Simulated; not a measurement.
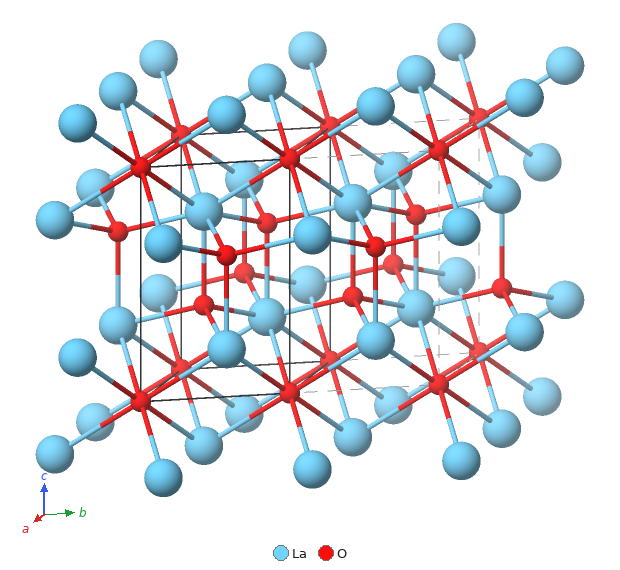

The compound is La₂O₃ (space group P-3m1, No. 164), taken as coordinates from a relaxation with the program, DFT, r2SCAN, plane waves, PAW.

Bonds are taken as La–O below 3.1 Å; no other contact counts. The graph is simplified in the usual way: terminal and isolated atoms are pruned, two-connected atoms become edges.

### What kind of net remains, and which atoms are its nodes?

A trinodal (4,6,7)-connected, three-periodic net: O(2d) is a 4-connected node; O(1a) is a 6-connected node; La is a 7-connected node, in the ratio 2:1:2.

### Is the net interpenetrated?

It is a single net, without interpenetration.

### Give the point symbol of each node (shortest cycle at each angle).

O(2d): 4⁶; O(1a): 4¹²·6³; La: 4¹²·6⁹.

The simplified net, drawn on the atoms' positions. Nodes are coloured by topological kind. Short stubs are edges that leave the cut-out.

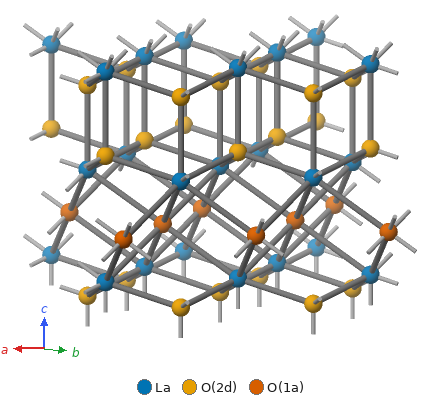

Time and hardware: the r2SCAN relaxation behind this (5 atoms in its input) took 20 s (wall time) on 2 threads of AMD EPYC 7R13 (Zen 3), with a peak memory of 0.79 GiB. The host was shared with other jobs. The program was a development build.
